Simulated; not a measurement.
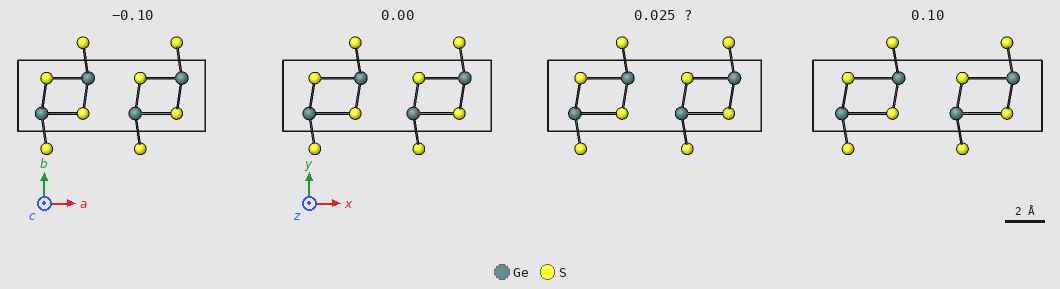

A scan of a crystal of GeS (Pnma): the cell is strained along x alone, with the atoms kept at their fractional coordinates. x, y and z are the Cartesian axes of the input. A ball-and-stick model of the cell of the calculation, repeated 1 × 1 × 1 with one cell outlined, seen along the c axis.

Theory: DFT PBE, scalar-relativistic, plane waves, PAW. (plane-wave cutoff 420 eV; k-point mesh 4 × 8 × 6; occupations gaussian; smearing width 0.05 eV; no spin polarisation). Energies (free energies at the smearing named) are counted from the relaxed crystal.

| strain | ΔE (meV/atom) |
| --- | --- |
| −0.1000 | 108.8 |
| −0.0750 | 56.3 |
| −0.0500 | 23.0 |
| −0.0250 | 5.3 |
| 0.0000 | 0.0 |
| 0.0250 | ? |
| 0.0500 | 16.2 |
| 0.0750 | 33.2 |
| 0.0875 | 43.3 |
| 0.1000 | 54.0 |

> Fill in the missing row.

A straight line between the two neighbours gives 8.1 meV/atom. A cubic through the four nearest rows (−0.0250, 0.0000, 0.0500, 0.0750) gives, with Lagrange weights, (−0.1667)(5.3) + (0.6667)(0.0) + (0.6667)(16.2) + (−0.1667)(33.2) = 4.4 meV/atom. The calculation gives 4.4 meV/atom, so the cubic is right to the digits shown and the straight line 3.7 meV/atom too high, as the curve bends upwards here.

The whole profile:

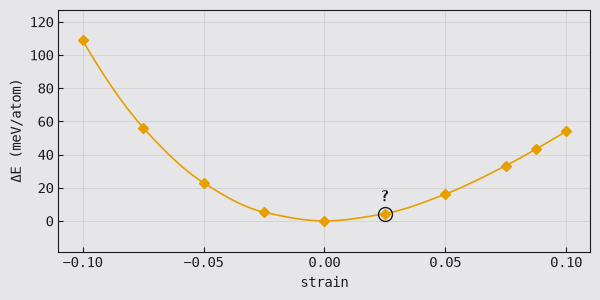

Time and hardware: 10 of the runs behind this (PBE single point; inputs of 8 atoms) took 12 to 20 s of wall time each (median 17 s), on 2 threads of Intel Xeon at 2.7 GHz. Launch command: `dft run input.yaml --threads 2 --pin off --max-ram 5120MiB --backend cpu --events-out ev --progress --plain --runs-dir out`. The hosts were shared, and the program was a development build.
